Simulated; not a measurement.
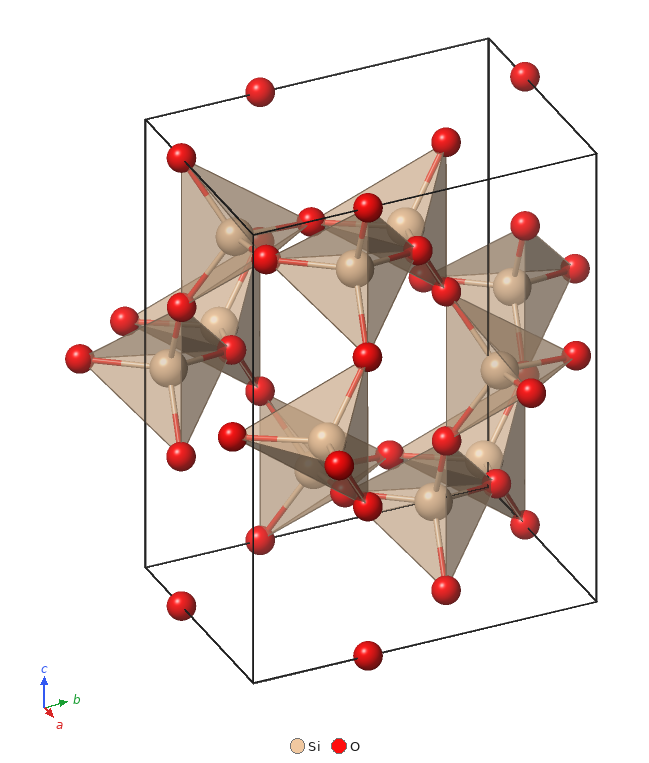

Polyhedral drawing of the structure, looking slightly off an axis. The conventional unit cell is drawn as a box. Some atoms of the next cells are drawn as well.

SiO2, space group R32 (No. 155), a = 8.040 Å, b = 8.040 Å, c = 7.896 Å, α = 90.00°, β = 90.00°, γ = 120.00°. The structure was taken from a structure listed in the Materials Project. Earlier steps of the study, as a rule a relaxation of our own, may have changed the cell and positions, so they can lie some per cent off the listed ones. An electronic-structure calculation with the program was run on it.

This one geometry was computed with an electronic-structure code (DFT, plane waves, PAW) at three levels of theory: r2SCAN, LDA and PBE.

Q: Which level gives the highest pressure at this volume, and what does that say about its equilibrium volume?

A: Highest: PBE (0.0 GPa), which points to the largest equilibrium volume. Lowest, with the smallest volume: LDA (-5.3 GPa). Levels within 0.5 GPa of each other can't be told apart.

Q: How does the band gap change with the level of theory?

A: LDA: a gap of 5.41 eV, direct; PBE: a gap of 5.57 eV, direct; r2SCAN: a gap of 6.23 eV, direct.

Q: Collect the results in a table.

A:
| level | cutoff (eV) | k-mesh of the run's cell | gap (eV) | pressure (GPa) |
| --- | --- | --- | --- | --- |
| r2SCAN | 500 | 6×6×6 | 6.23 | -4.0 |
| LDA | 420 | 6×6×6 | 5.41 | -5.3 |
| PBE | 420 | 6×6×6 | 5.57 | 0.0 |

Gaps are taken on the k-mesh, the band path or extra points of each run.

Wall times with 9 atoms in the input: LDA single point, 85 s; PBE single point, 86 s; r2SCAN single point, 2 min. They ran on 2 threads of Arm Neoverse V2. Launch command: `dft run input.yaml --threads 2 --pin off --max-ram 5120MiB --backend cpu --events-out ev --progress --plain --runs-dir out`. Each time covers all that its run computed. The hosts were shared, and the program was a development build.
